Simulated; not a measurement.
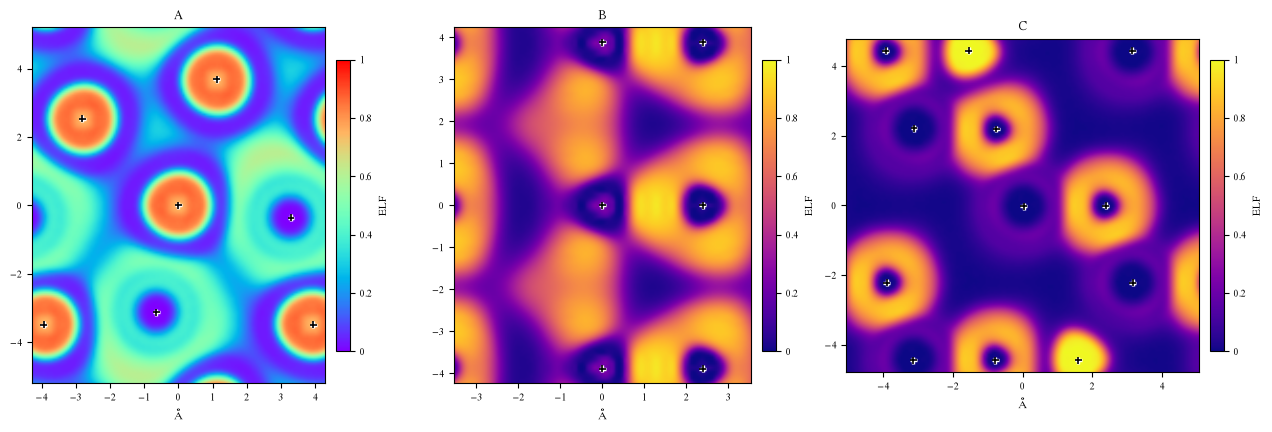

The electron localisation function of 3 systems, each on a plane through atoms (crosses mark nuclei in the plane).

Computed with an electronic-structure code, DFT PBE, scalar-relativistic, plane waves, PAW.

System 1: Zn$_{16}$HS$_{16}$ (cell with a defect), the (001) plane of the calculation cell. Spin-polarised.

```xyz
33
Lattice="-5.4423 -5.4423 5.4423 5.4423 5.4423 5.4423 -5.4423 5.4423 -5.4423" Properties=species:S:1:pos:R:3 pbc="T T T"
Zn    0.0007    2.7212    2.7212
Zn    0.0135    0.0135    5.4288
Zn    2.7212    2.7212    5.4417
Zn   -5.4430    2.7212    2.7212
Zn   -2.7212    5.4423    2.7212
Zn   -5.4423    2.7212   -2.7212
Zn    0.0135    5.4288    0.0135
Zn   -2.7212    2.7212    5.4423
Zn   -5.4558    0.0135    0.0135
Zn   -2.7212    2.7212    0.0000
Zn    2.7212    5.4417    2.7212
Zn   -5.4423   -2.7212    2.7212
Zn   -2.7212    0.0000    2.7212
Zn    5.4288    5.4288    5.4288
Zn   -2.7212   -2.7212    5.4430
Zn   -2.7212    5.4430   -2.7212
S     1.3446    1.3446    1.3446
S    -4.0782    4.0811   -1.3641
S    -1.3446    6.7869   -1.3446
S    -4.0812    1.3641    1.3641
S    -1.3612    4.0782    1.3641
S     1.3641    6.8035    1.3641
S    -4.0782   -1.3641    4.0811
S    -1.3612    1.3641    4.0782
S     1.3446    4.0977    4.0977
S     4.0782    6.8035    4.0782
S    -1.3446   -1.3446    6.7869
S     1.3641    1.3641    6.8035
S     4.0782    4.0782    6.8035
S    -4.0811    4.0782    4.0782
S    -6.8064    1.3641   -1.3611
S    -6.8064   -1.3611    1.3641
H     2.7212    2.7212    2.7212
```

System 2: Ca$_{2}$Pb, the (010) plane of the conventional cell. Space group Pnma; a structure from a database of computed crystals, not necessarily the ambient phase; started from the database_62 prototype, which need not be the ambient phase.

System 3: AlP, the (11̄0) plane of the conventional cell. Space group P6₃mc; a structure from a database of computed crystals, not necessarily the ambient phase.

```
Al P
1.0
     3.88762    0.00000    0.00000
    -1.94381    3.36678    0.00000
     0.00000    0.00000    6.38084
Al P
2 2
Direct
  0.33333 0.66667 0.00005
  0.66667 0.33333 0.50005
  0.33333 0.66667 0.37495
  0.66667 0.33333 0.87495
```

**Match each panel to its system.**

Panel A is system 2, Ca$_{2}$Pb: the plane holds Ca and Pb. Ca–Pb (3.19 Å): the ELF is about 0.35 at the midpoint. Panel B is system 3, AlP: the plane holds Al and P. Al–P (2.39 Å): the ELF peaks at about 0.95 between the atoms (a shared electron pair). Panel C is system 1, Zn$_{16}$HS$_{16}$: the plane holds Zn, S and H. Zn–S (2.35 Å): the ELF peaks at about 0.90 in the valence shell of S, 0.9 Å from its nucleus, and is about 0.55 at the midpoint.

Wall-clock times: PBE relaxation (33 atoms), 78 s on 4 threads of Arm Neoverse V2; PBE cell relaxation (2 runs, 4 to 12 atoms), 10 s to 17 min each on 1 to 2 threads of Arm Neoverse V1. Launch command of the longest: `dft run input.yaml --threads 1 --pin off --max-ram 2560MiB --backend cpu --events-out ev --progress --plain --runs-dir out`. This isn't a like-for-like benchmark. The hosts were shared with other jobs. The program was a development build.
